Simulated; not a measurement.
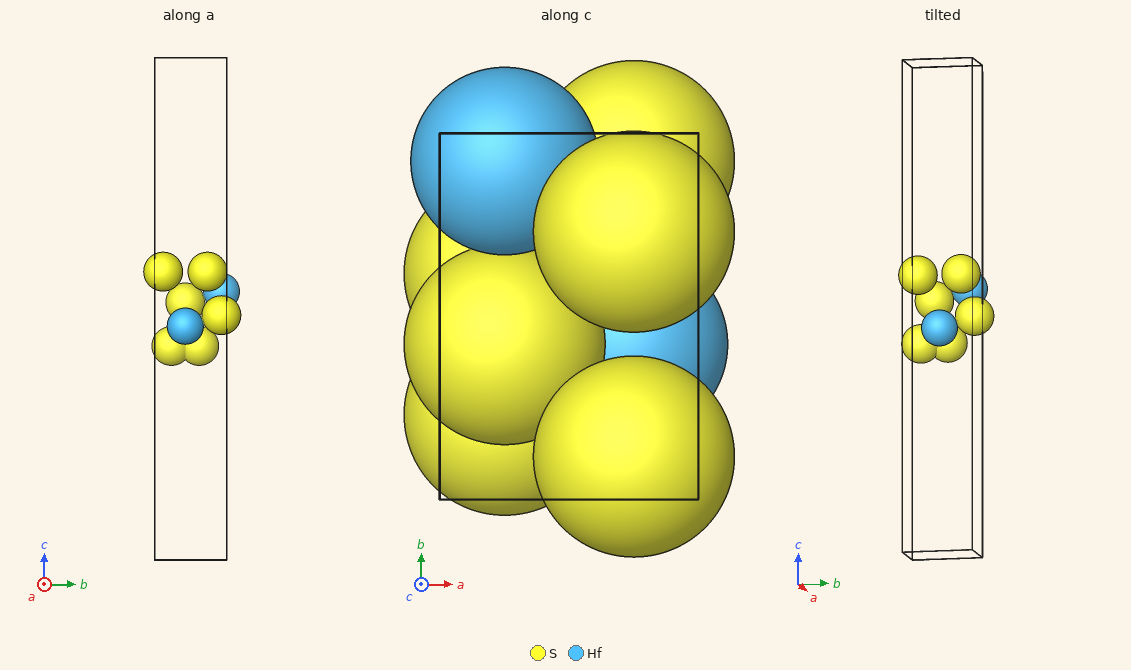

Shown here is a space-filling view of the crystal, taken along the a axis, along the c axis and slightly off an axis. The simulation cell is drawn as a box. Cell: a = 3.832 Å, b = 5.424 Å, c = 37.798 Å, α = 90.00°, β = 90.00°, γ = 90.00°.

Chemical formula HfS3. Counting shared atoms by their share gives 2 Hf, 6 S, or 8 atoms. Each Hf atom is coordinated by eight S at about 2.6 to 2.8 Å. S takes two kinds of site: four a cell with two Hf and one S in a trigonal pyramidal arrangement (about 2.6 Å to Hf, 2.1 Å to S); two a cell with four Hf at about 2.6 to 2.8 Å. Some metal-metal contacts may not be counted.

The cell started as a structure based on an entry of the Materials Project, from which, or from its relaxed cell, a slab was cut. The cell was then strained or its atoms displaced on purpose. The atoms were relaxed in a fixed cell with DFT PBE+D3(BJ), scalar-relativistic, plane waves, PAW.

The PBE+D3(BJ) relaxation behind this (8 atoms in its input) took 1.9 min of wall time on 2 threads (processor not recorded). Command: `dft run input.yaml --threads 2 --pin off --max-ram 6144MiB --backend cpu --events-out ev --progress --plain --runs-dir out`. The program was a development build.
